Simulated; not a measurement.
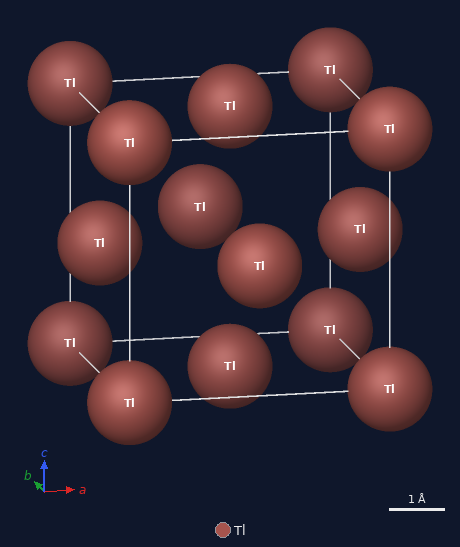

The starting point is a symmetric starting cell of Tl. A spheres-only model of the conventional cell (4 times the calculation's cell), seen slightly off an axis. Lengths and directions refer to the drawn axes.

Computed with DFT PBE, scalar-relativistic, plane waves, PAW. (plane-wave cutoff 420 eV; k-point mesh 14 × 14 × 14; occupations gaussian; smearing width 0.1 eV; no spin polarisation)

The variant: All lengths are scaled by −1.5 % (volume −4.3 %), the atoms keeping their fractional coordinates. No relaxation follows. The starting cell wasn't computed here and needn't be at equilibrium, so the pressure needn't be due to the change alone.

What does the calculation give for the changed structure?

The pressure is 2.8 GPa (not all of it need come from the change, since the unchanged cell can be under pressure at this level too). All forces vanish by symmetry. Among the bonded contacts that change: Tl–Tl 3.488 → 3.437 Å. The space group stays Fm-3m (No. 225).

The changed structure in the same view:

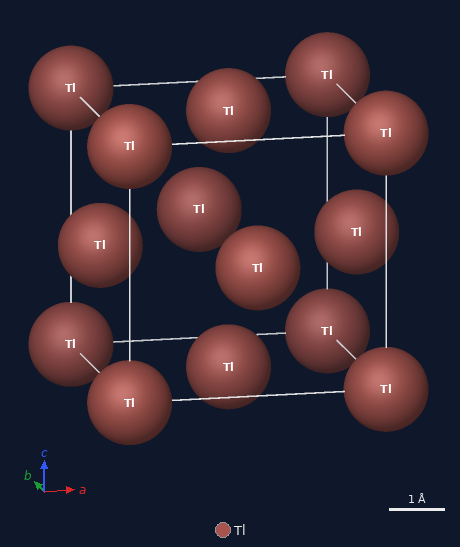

Run time: the PBE single point behind this took 5.9 s of wall time on one thread (processor not recorded). The command was `dft run input.yaml --threads 1 --pin off --max-ram 1331MiB --backend cpu --events-out ev --progress --plain --runs-dir out`. The program was a development build.
